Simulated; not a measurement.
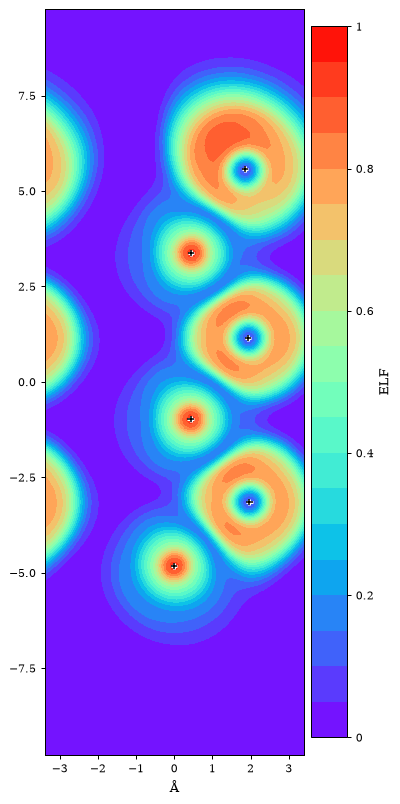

The ELF on a plane through atoms (crosses mark nuclei in the plane).

Computed with an electronic-structure code, DFT PBEsol, scalar-relativistic, plane waves, PAW.

Candidates:
A. Al (slab), a = 2.84 Å, b = 4.02 Å, c = 27.78 Å, α = 90.00°, β = 90.00°, γ = 90.00°. 
B. CdSe (slab), a = 4.30 Å, b = 6.08 Å, c = 25.75 Å, α = 90.00°, β = 90.00°, γ = 90.00°. 
C. SrAsPt, a = 4.24 Å, b = 4.24 Å, c = 8.91 Å, α = 90.00°, β = 90.00°, γ = 120.00°. Space group P6₃/mmc; a cell that goes back to a database of computed crystals (as listed there, or changed since), not necessarily the ambient phase.

> Which system is this?

Candidate B: CdSe on the (100) plane of the calculation cell, a cut from vacuum to vacuum, which holds Cd and Se. Cd–Se (2.58 Å): the ELF is about 0.40 at the midpoint. Cd–Se (2.62 Å): the ELF is about 0.40 at the midpoint.

Cost: 3 timed runs behind this (inputs of 6 to 12 atoms) took 40 s to 15 min of wall time each, on 1 to 2 threads of AMD EPYC 9R45 (Zen 5) or Arm Neoverse V1. The hosts were shared, and the program was a development build.
